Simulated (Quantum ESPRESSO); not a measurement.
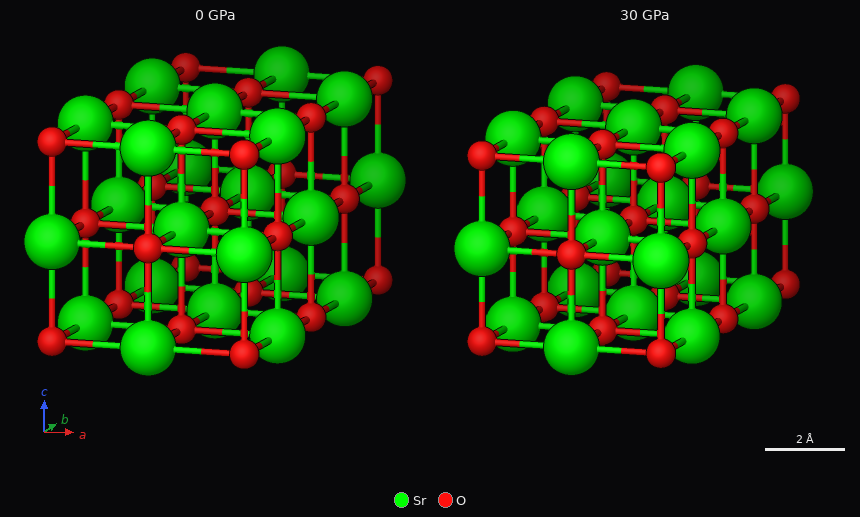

Solid SrO (set up in Fm-3m), relaxed (cell and atoms) at several target pressures. The picture shows the first and the last member. Style: ball-and-stick. Shown: the conventional cell (4 times the calculation's cell), repeated 1 × 2 × 1 with one cell outlined, slightly off an axis. Lengths and directions refer to the drawn axes.

Computed with Quantum ESPRESSO 7.5: PBE, SSSP 1.3 efficiency PBE. (plane-wave cutoff 857.2 eV; k-point mesh 9 × 9 × 9; occupations fermi-dirac; smearing width 0.05 eV; no spin polarisation)

```csv
pressure (GPa),volume (Å³/atom),a (Å)
0,17.488,5.191
2,17.101,5.153
5,16.598,5.102
10,?,?
20,14.863,4.917
30,14.088,4.830
```

Q: Fill in the missing row.

A: Murnaghan's form V = V₀(1 + B′P/B₀)^(−1/B′), with V₀ = 17.488 Å³ from the row at zero pressure, fits the other rows with B₀ = 86.0 GPa and B′ = 4.13 (largest miss 0.005 Å³). At 10 GPa it gives 17.488 × (1 + 4.13 × 10/86.0)^(−1/4.13) = 15.904 Å³ per atom. The calculation gives 15.907 Å³/atom (a = 5.030 Å). The estimate is 0.003 Å³/atom too low. From the first member to the last: Sr–Sr 3.671 → 3.416 Å, O–Sr 2.596 → 2.415 Å.

The whole series:

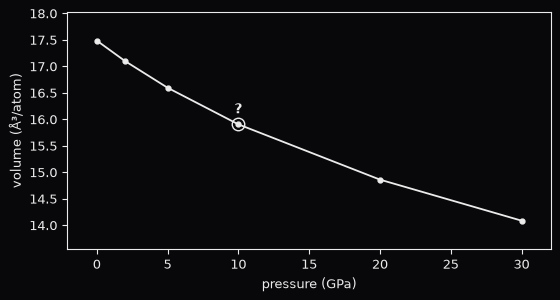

Whether another phase lies lower wasn't checked.

Time and hardware: 6 timed runs behind this (PBE cell relaxation; inputs of 2 atoms) needed 74 to 91 s of wall time each (median 76 s), on one thread of AMD EPYC 7B13 (Zen 3). Launch command: `OMP_NUM_THREADS=1 pw.x -in pw.in > pw.out`. The hosts were shared, so the times are rough.
